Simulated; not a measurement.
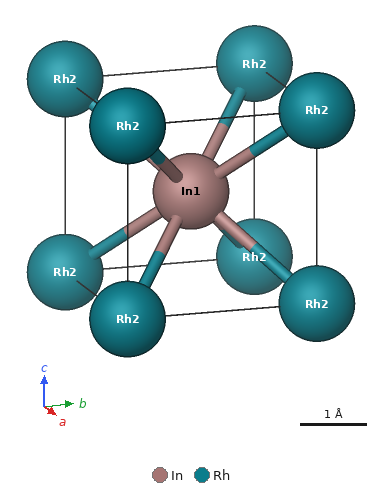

*The structure (ball-and-stick view of the cell of the calculation, seen slightly off an axis; atoms are numbered from 1 in the order of the input).*

Near neighbours in the crystal (not all of them lie inside the picture): In has 8 Rh at 2.65 Å; Rh has 8 In at 2.65 Å.

## InRh: elastic-constant calculation (part 1 of 2)

The run: elastic-constant calculation of InRh (Pm-3m, 2 atoms in the cell). Method and program: DFT, PBEsol, all-electron LAPW, scalar-relativistic; elastic constants from stresses of strained cells, no spin polarisation.

The structure derives from an entry of the Crystallography Open Database. It belongs to a series of runs on one base structure; here: at 30 GPa. Figures and captions count atoms from 1; the log counts them from 0 in places.

### Input file
```yaml
crystal:
  lattice:
    - [3.05865135862, 0.0, 0.0]
    - [0.0, 3.05865135862, 0.0]
    - [0.0, 0.0, 3.05865135862]
  atoms:
    - { symbol: In, position: [0.5, 0.5, 0.5] }
    - { symbol: Rh, position: [0.0, 0.0, 0.0] }
kpoints:
  mp_grid: { grid: [14, 14, 14] }
scf:
  occupations: { method: fermi_dirac, width: 0.1 }
hamiltonian:
  xc: pbesol
  pseudopotentials: { kind: all_electron, lapw: { basis_error: 0.001 } }
elastic:
  mode: relaxed_ion
  stencil: two_point
  amplitude: 0.003
```

Machine: 1 thread of Intel Xeon (Sapphire Rapids), 16 GiB of memory available, shared host.

Launched with:
```bash
dft run input.yaml --threads 1 --pin off --max-ram 2560MiB --backend cpu --events-out ev --progress --plain --runs-dir out
```

### Output
```
LAPW: plane waves up to 9.035 Å⁻¹, error target 1.0e-3 eV per atom; small_component_spin mean_spin; Rh in spheres of 1.274 Å, 27 of its electrons in bands, Dirac shells []; In in spheres of 1.295 Å, 21 of its electrons in bands, Dirac shells [] (how accurate: hamiltonian.pseudopotentials.lapw.basis_error, Limitations)
Engine: dft, x86_64-unknown-linux-gnu
Pseudopotentials: kind: all_electron
Pseudopotential: In, LAPW, valence charge 21, lapw/all_electron/scalar/gaussian/In, Koelling and Harmon's equation, gaussian nucleus
Pseudopotential: Rh, LAPW, valence charge 27, lapw/all_electron/scalar/gaussian/Rh, Koelling and Harmon's equation, gaussian nucleus
Functional definition: PBEsol
  exchange = pbesol_x
  correlation = pbesol_c
Crystal: 2 atoms, lattice volume = 28.615 Å³
Basis set: ecut = 311.01041884619065 eV, 365 PW (Γ), exchange–correlation at level 2
Bands: 29, of which v1, the nominal top of the filled ones, is band 24 counted from 1 (23 counted from 0)
Symmetry: 48 space group operations
Space group: Pm-3m (ITA 221), of the structure as read, at distance tolerance 3.1e-5 Å
k-points: 120 of 2744
Non-local potential: In, projectors of the file, none
Non-local potential: Rh, projectors of the file, none
Initial density: superposition of atomic densities (chi_scale 0.1, normalization cell, long waves kept (reshape's long-wave potential 0.00 eV rms))
Initial wavefunctions: plane waves of lowest kinetic energy (no species holds an atomic orbital)
Functional: x = pbesol(κ = 0.804, μ = 0.12345679012345678), c = pbesol(β = 0.046)
iter 1 solved again at ethr=3.30e-4 eV; its pass at ethr=1.00e-1 eV (dr2=1.58e-1 eV) is discarded
SCF iter   1: F=—  HF=-290097.587283 eV  |F-HF|=—  |Δ(HF+E_count)|=         —  Δρ=2.82e-2  dr2=1.59e-1  ethr=3.30e-4  ⟨swp⟩=3.0  Hψ=23405  notcnv=0
preconditioner: auto → Kerker (q_TF=auto, 2.974 Å⁻¹)  [metal: Δε(μ)=0.043 eV  Ē_g=15.499 eV  σ=0.100 eV  W_gap=0.11  n_scr=18 (ndim 8)  ℏωp=32.6 eV  f_vac=0.000  D(μ)=0.89/eV (n_scr^D=6)]
SCF iter   2: F=—  HF=-290097.369913 eV  |F-HF|=—  |Δ(HF+E_count)|=   2.17e-1  Δρ=1.87e-2  dr2=1.74e-1  ethr=3.30e-4  ⟨swp⟩=2.0  Hψ=10513  notcnv=0  defer=1
SCF iter   3: F=—  HF=-290097.313340 eV  |F-HF|=—  |Δ(HF+E_count)|=   5.66e-2  Δρ=1.21e-2  dr2=4.75e-2  ethr=3.30e-4  ⟨swp⟩=2.0  Hψ=9997  notcnv=0
SCF iter   4: F=—  HF=-290097.302267 eV  |F-HF|=—  |Δ(HF+E_count)|=   1.11e-2  Δρ=8.35e-3  dr2=3.18e-2  ethr=9.89e-5  ⟨swp⟩=2.0  Hψ=9951  notcnv=0
SCF iter   5: F=—  HF=-290097.292492 eV  |F-HF|=—  |Δ(HF+E_count)|=         —  Δρ=3.37e-3  dr2=5.01e-3  ethr=6.62e-5  ⟨swp⟩=2.0  Hψ=9461  notcnv=0
the basis was enlarged: its passes take 52.1 KiB over the memory plan, 1 of 1 planned eigensolver slots
iter 6 solved again at ethr=2.38e-7 eV; its pass at ethr=1.04e-5 eV (dr2=1.14e-4 eV) is discarded
SCF iter   6: F=—  HF=-290097.291808 eV  |F-HF|=—  |Δ(HF+E_count)|=   6.84e-4  Δρ=5.95e-4  dr2=1.14e-4  ethr=2.38e-7  ⟨swp⟩=2.0  Hψ=17119  notcnv=0
SCF iter   7: F=—  HF=-290097.291805 eV  |F-HF|=—  |Δ(HF+E_count)|=   2.20e-6  Δρ=2.54e-4  dr2=1.92e-5  ethr=2.37e-7  ⟨swp⟩=2.0  Hψ=9982  notcnv=0
SCF iter   8: F=—  HF=-290097.291802 eV  |F-HF|=—  |Δ(HF+E_count)|=   3.47e-6  Δρ=4.51e-5  dr2=6.75e-7  ethr=4.00e-8  ⟨swp⟩=2.0  Hψ=9982  notcnv=0
SCF iter   9: F=—  HF=-290097.291802 eV  |F-HF|=—  |Δ(HF+E_count)|=   3.32e-8  Δρ=1.37e-5  dr2=5.44e-8  ethr=1.41e-9  ⟨swp⟩=2.0  Hψ=9982  notcnv=0
SCF iter  10: F=—  HF=-290097.291802 eV  |F-HF|=—  |Δ(HF+E_count)|=   7.10e-9  Δρ=4.12e-6  dr2=5.77e-9  ethr=1.13e-10  ⟨swp⟩=2.0  Hψ=9982  notcnv=0
SCF iter  11: F=—  HF=-290097.291802 eV  |F-HF|=—  |Δ(HF+E_count)|=   4.83e-9  Δρ=1.33e-6  dr2=4.92e-10  ethr=1.20e-11  ⟨swp⟩=2.0  Hψ=9982  notcnv=0
SCF iter  12: F=—  HF=-290097.291802 eV  |F-HF|=—  |Δ(HF+E_count)|=  5.82e-11  Δρ=4.91e-7  dr2=4.43e-11  ethr=5.06e-12 (applied; sched 1.03e-12)  ⟨swp⟩=2.0  Hψ=9982  notcnv=0
SCF iter  13: F=—  HF=-290097.291802 eV  |F-HF|=—  |Δ(HF+E_count)|=  5.82e-10  Δρ=1.84e-7  dr2=6.79e-12  ethr=5.06e-12 (applied; sched 1.00e-12)  ⟨swp⟩=2.0  Hψ=9982  notcnv=0
SCF iter  14: F=—  HF=-290097.291802 eV  |F-HF|=—  |Δ(HF+E_count)|=  1.16e-10  Δρ=5.76e-8  dr2=5.46e-13  ethr=5.06e-12 (applied; sched 1.00e-12)  ⟨swp⟩=2.0  Hψ=9982  notcnv=0
SCF iter  15: F=-290097.291802 eV  HF=-290097.291802 eV  |F-HF|=5.82e-11  |Δ(HF+E_count)|=  5.82e-11  Δρ=2.27e-8  dr2=7.21e-14  ethr=5.06e-12 (applied; sched 1.00e-12)  ⟨swp⟩=2.0  Hψ=9982  notcnv=0
the search or the solves at the SCF's close seem to have found levels that the self-consistency loop had missed (the run counts 1). By its estimate they hold under 1e-12 electrons; where the run keeps them, the occupations were computed again with them
SCF 1 converged in 15 iterations: F = -290097.291802 eV  dr2 = 7.21e-14
Crystal: 2 atoms, lattice volume = 28.529 Å³
Basis set: ecut = 311.6339988942185 eV, 365 PW (Γ), exchange–correlation at level 2
Symmetry: 16 space group operations
k-points: 288 of 2744
Initial density: handed on by an earlier stage of this run
Initial wavefunctions: plane waves of lowest kinetic energy (no species holds an atomic orbital; no wavefunctions were taken with the density)
iter 1 solved again at ethr=1.30e-8 eV; its pass at ethr=1.00e-1 eV (dr2=6.26e-6 eV) is discarded
SCF iter   1: F=—  HF=-290097.275463 eV  |F-HF|=—  |Δ(HF+E_count)|=         —  Δρ=1.42e-4  dr2=2.99e-6  ethr=1.30e-8  ⟨swp⟩=6.0  Hψ=78247  notcnv=0
preconditioner: auto → Kerker (q_TF=auto, 2.975 Å⁻¹)  [metal: Δε(μ)=0.013 eV  Ē_g=15.956 eV  σ=0.100 eV  W_gap=0.03  n_scr=18 (ndim 8)  ℏωp=32.6 eV  f_vac=0.000  D(μ)=0.93/eV (n_scr^D=6)]
SCF iter   2: F=—  HF=-290097.275460 eV  |F-HF|=—  |Δ(HF+E_count)|=   2.70e-6  Δρ=8.97e-5  dr2=2.00e-6  ethr=6.22e-9  ⟨swp⟩=2.0  Hψ=23971  notcnv=0
SCF iter   3: F=—  HF=-290097.275459 eV  |F-HF|=—  |Δ(HF+E_count)|=   5.34e-7  Δρ=5.23e-5  dr2=8.37e-7  ethr=4.17e-9  ⟨swp⟩=2.0  Hψ=23971  notcnv=0
SCF iter   4: F=—  HF=-290097.275459 eV  |F-HF|=—  |Δ(HF+E_count)|=   3.41e-7  Δρ=2.73e-5  dr2=3.12e-7  ethr=1.74e-9  ⟨swp⟩=2.0  Hψ=23971  notcnv=0
iter 5 solved again at ethr=4.22e-11 eV; its pass at ethr=6.50e-10 eV (dr2=2.03e-8 eV) is discarded
SCF iter   5: F=—  HF=-290097.275459 eV  |F-HF|=—  |Δ(HF+E_count)|=   9.20e-8  Δρ=5.99e-6  dr2=2.02e-8  ethr=4.22e-11  ⟨swp⟩=2.0  Hψ=41115  notcnv=0
SCF iter   6: F=—  HF=-290097.275459 eV  |F-HF|=—  |Δ(HF+E_count)|=   7.16e-9  Δρ=1.43e-6  dr2=6.06e-10  ethr=4.22e-11  ⟨swp⟩=3.0  Hψ=24468  notcnv=0
SCF iter   7: F=—  HF=-290097.275459 eV  |F-HF|=—  |Δ(HF+E_count)|=   1.98e-9  Δρ=9.96e-7  dr2=2.22e-10  ethr=5.05e-12 (applied; sched 1.26e-12)  ⟨swp⟩=2.0  Hψ=23971  notcnv=0
SCF iter   8: F=—  HF=-290097.275459 eV  |F-HF|=—  |Δ(HF+E_count)|=  4.07e-10  Δρ=1.94e-7  dr2=1.16e-11  ethr=5.05e-12 (applied; sched 1.00e-12)  ⟨swp⟩=2.0  Hψ=23971  notcnv=0
SCF iter   9: F=—  HF=-290097.275459 eV  |F-HF|=—  |Δ(HF+E_count)|=  1.16e-10  Δρ=3.79e-8  dr2=6.54e-13  ethr=5.05e-12 (applied; sched 1.00e-12)  ⟨swp⟩=2.0  Hψ=23971  notcnv=0
SCF iter  10: F=-290097.275459 eV  HF=-290097.275459 eV  |F-HF|=1.16e-10  |Δ(HF+E_count)|=  1.16e-10  Δρ=1.21e-8  dr2=7.30e-14  ethr=5.05e-12 (applied; sched 1.00e-12)  ⟨swp⟩=2.0  Hψ=23971  notcnv=0
SCF 2 converged in 10 iterations: F = -290097.275459 eV  dr2 = 7.30e-14
Crystal: 2 atoms, lattice volume = 28.701 Å³
Basis set: ecut = 310.38994892515893 eV, 365 PW (Γ), exchange–correlation at level 2
iter 1 solved again at ethr=1.12e-8 eV; its pass at ethr=1.00e-1 eV (dr2=5.36e-6 eV) is discarded
SCF iter   1: F=—  HF=-290097.307651 eV  |F-HF|=—  |Δ(HF+E_count)|=         —  Δρ=1.48e-4  dr2=2.98e-6  ethr=1.12e-8  ⟨swp⟩=6.1  Hψ=78584  notcnv=0
preconditioner: auto → Kerker (q_TF=auto, 2.972 Å⁻¹)  [metal: Δε(μ)=0.014 eV  Ē_g=15.900 eV  σ=0.100 eV  W_gap=0.04  n_scr=18 (ndim 8)  ℏωp=32.5 eV  f_vac=0.000  D(μ)=0.93/eV (n_scr^D=6)]
SCF iter   2: F=—  HF=-290097.307648 eV  |F-HF|=—  |Δ(HF+E_count)|=   2.96e-6  Δρ=9.07e-5  dr2=1.96e-6  ethr=6.20e-9  ⟨swp⟩=2.0  Hψ=23978  notcnv=0
SCF iter   3: F=—  HF=-290097.307647 eV  |F-HF|=—  |Δ(HF+E_count)|=   5.16e-7  Δρ=5.10e-5  dr2=7.70e-7  ethr=4.07e-9  ⟨swp⟩=2.0  Hψ=23978  notcnv=0
SCF iter   4: F=—  HF=-290097.307647 eV  |F-HF|=—  |Δ(HF+E_count)|=   3.31e-7  Δρ=2.77e-5  dr2=3.10e-7  ethr=1.60e-9  ⟨swp⟩=2.0  Hψ=23978  notcnv=0
iter 5 solved again at ethr=4.77e-11 eV; its pass at ethr=6.47e-10 eV (dr2=2.29e-8 eV) is discarded
SCF iter   5: F=—  HF=-290097.307647 eV  |F-HF|=—  |Δ(HF+E_count)|=   8.35e-8  Δρ=6.38e-6  dr2=2.29e-8  ethr=4.77e-11  ⟨swp⟩=2.0  Hψ=41113  notcnv=0
SCF iter   6: F=—  HF=-290097.307647 eV  |F-HF|=—  |Δ(HF+E_count)|=   1.17e-8  Δρ=1.52e-6  dr2=7.87e-10  ethr=4.77e-11  ⟨swp⟩=2.9  Hψ=24372  notcnv=0
SCF iter   7: F=—  HF=-290097.307647 eV  |F-HF|=—  |Δ(HF+E_count)|=  4.66e-10  Δρ=1.14e-6  dr2=2.96e-10  ethr=5.06e-12 (applied; sched 1.64e-12)  ⟨swp⟩=2.0  Hψ=23978  notcnv=0
SCF iter   8: F=—  HF=-290097.307647 eV  |F-HF|=—  |Δ(HF+E_count)|=  4.66e-10  Δρ=1.71e-7  dr2=9.71e-12  ethr=5.06e-12 (applied; sched 1.00e-12)  ⟨swp⟩=2.0  Hψ=23978  notcnv=0
SCF iter   9: F=—  HF=-290097.307647 eV  |F-HF|=—  |Δ(HF+E_count)|=  1.75e-10  Δρ=4.10e-8  dr2=7.74e-13  ethr=5.06e-12 (applied; sched 1.00e-12)  ⟨swp⟩=2.0  Hψ=23978  notcnv=0
SCF iter  10: F=-290097.307647 eV  HF=-290097.307647 eV  |F-HF|=5.82e-11  |Δ(HF+E_count)|=  1.75e-10  Δρ=1.24e-8  dr2=7.63e-14  ethr=5.06e-12 (applied; sched 1.00e-12)  ⟨swp⟩=2.0  Hψ=23978  notcnv=0
SCF 3 converged in 10 iterations: F = -290097.307647 eV  dr2 = 7.63e-14
Basis set: ecut = 311.01088536269367 eV, 365 PW (Γ), exchange–correlation at level 2
Symmetry: 8 space group operations
k-points: 456 of 2744
iter 1 solved again at ethr=2.31e-8 eV; its pass at ethr=1.00e-1 eV (dr2=1.11e-5 eV) is discarded
```

Timing: the PBEsol elastic-constant run behind this (2 atoms in its input) needed 5 min on one thread of Intel Xeon Platinum 8488C (Sapphire Rapids). The machine was shared, and the program was a development build.
